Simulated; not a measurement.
**FeCo: density, localisation and related maps**

Input file:

```
crystal:
  lattice:
    - [2.8382788998, 0.0, 0.0]
    - [0.0, 2.8382788998, 0.0]
    - [0.0, 0.0, 2.8382788998]
  atoms:
    - { symbol: Fe, position: [0.5, 0.5, 0.5], spin: 3.41 }
    - { symbol: Co, position: [0.0, 0.0, 0.0], spin: 2.16 }
basis:
  ecutwfc: 500
kpoints:
  mp_grid: { grid: [14, 14, 14] }
  band_path:
    path:
      - [[0.0, 0.0, 0.0], [0.0, 0.5, 0.0], [0.5, 0.5, 0.0], [0.0, 0.0, 0.0], [0.5, 0.5, 0.5], [0.0, 0.5, 0.0]]
      - [[0.5, 0.5, 0.5], [0.5, 0.5, 0.0]]
    npoints: 14
hamiltonian:
  xc: r2scan
scf:
  occupations: { method: gaussian, width: 0.1 }
  n_extra_bands: 6
output:
  forces: true
  stress: true
  eigenvalues: true
  populations: true
  dos: { projected: true, de: 0.02, nscf_kmesh: { grid: [21, 21, 21] } }
  bader: true
  write_density: true
  write_potential: true
  elf: true
  volumetric_format: npy
magnetization:
  spin_polarized: true
checkpoint:
  read: start.run
  write: ck
  compress: false
  write_wavefunctions: false
  write_every: 100000
```

Launched as:

```sh
dft run input.yaml --threads 1 --pin off --max-ram 2560MiB --backend cpu --events-out ev --progress --plain --runs-dir out
```

Below, planes, directions and counts refer to the conventional cell (a = 2.84 Å, b = 2.84 Å, c = 2.84 Å, α = 90.00°, β = 90.00°, γ = 90.00°).

Space group Pm-3m; spin-polarised.

The calculation used DFT r2SCAN, scalar-relativistic, plane waves, PAW.

In a PAW calculation such maps are meaningful between the atoms, not at the nuclei.

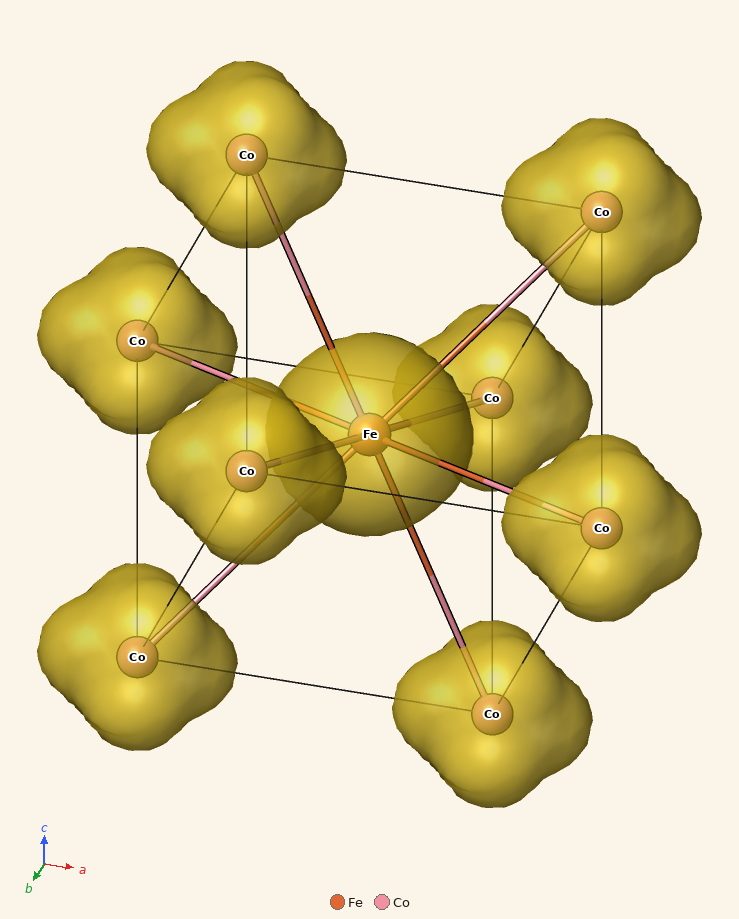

Figure 1. Isosurface of the spin density (up minus down) at +0.3 e/Å³ (yellow), seen at an oblique angle. Sticks mark near contacts.

> Which atoms carry the moments, and with what signs?

The largest spin moments sit on Fe: +3.1 μB; Co: +2.0 μB in one cell of 2 atoms: parallel main moments (a ferromagnetic arrangement) in this solution. The cell of the calculation (2 atoms) carries 4.8 μB of net spin moment.

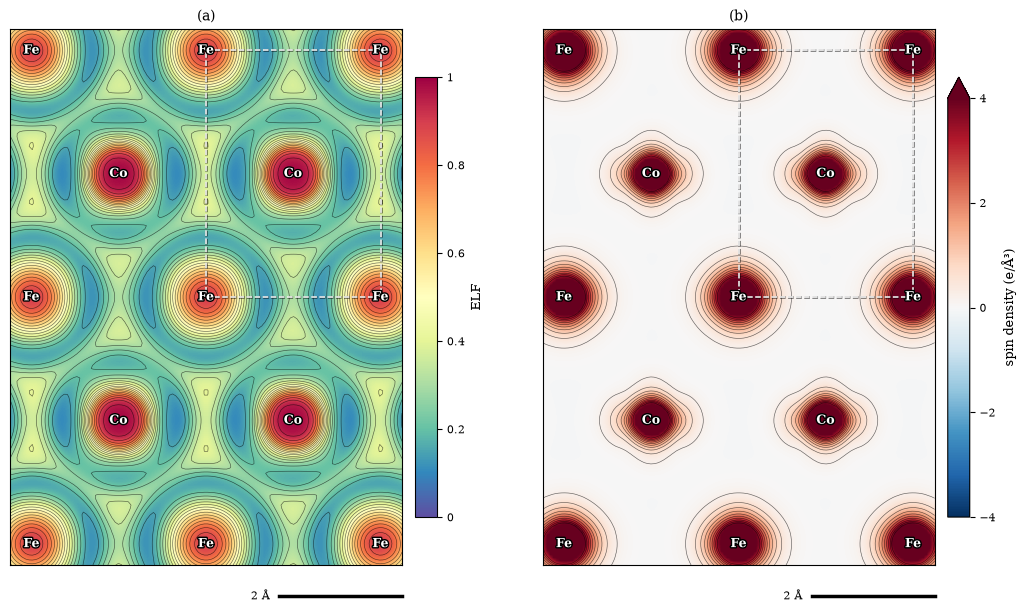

Figure 2. (a) electron localisation function; (b) spin density (up minus down) on the (11̄0) plane of the conventional cell.

> What do the fields say about this system?

Atoms in the plane: Fe and Co. Fe–Co (2.46 Å): the ELF is about 0.25 at the midpoint (no localised pair shows between them). The features right at Fe and Co lie inside the PAW spheres, where the map follows smoothed inner orbitals and isn't to be read closely.

> Metal or insulator at this level of theory?

It is metallic or semimetallic at this level of theory: no gap opens.

> Which way does charge flow, and how much by Bader's partition?

Electrons move from Fe towards Co. Bader charges: Fe +0.27 and Co −0.27 e.

Timing: the run behind this (2 atoms in its input, 2 SCF iterations) took 80 s on one thread of Intel Xeon Platinum 8259CL (Skylake/Cascade Lake), with a peak memory of 0.53 GiB. The host was shared, and the program was a development build.
